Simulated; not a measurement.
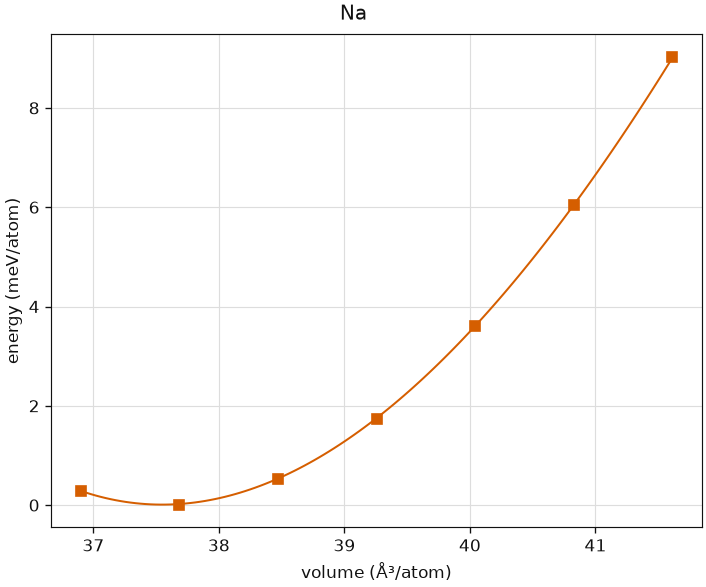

The plot gives the computed energy against volume for Na, space group Im-3m (No. 229).

The given structure:
```
Na
1.0
    -2.14100    2.14100    2.14100
     2.14100   -2.14100    2.14100
     2.14100    2.14100   -2.14100
Na
1
Cartesian
  0.0000 0.0000 0.0000
```

How it was computed, with an electronic-structure code: all-electron LAPW DFT, no spin polarisation; energies at scaled volumes of the given cell, shape and fractions fixed, counted from the fit's minimum, third-order Birch-Murnaghan fit. Level: r2SCAN.

```tsv
setting	value
k mesh	9×9×9
occupations	Fermi–Dirac
smearing width	0.05 eV
potentials	all electron LAPW, scalar relativistic
program settings	basis error eV/atom 0.001
```

From this curve and the settings, what does the calculation give for the pressure at the same points?

The pressure falls from 0.14 GPa at volume 36.90 Å³/atom to −0.65 GPa at 41.61 Å³/atom, and changes sign near 37.55 Å³/atom.

```
volume (Å³/atom)  pressure (GPa)
           36.90            0.14
           37.69           -0.03
           38.47           -0.18
           39.26           -0.31
           40.04           -0.44
           40.83           -0.55
           41.61           -0.65
```

Timing: the r2SCAN equation of state behind this took 11 s (wall time) on one thread of Arm Neoverse V1. The host was shared, and the program was a development build.
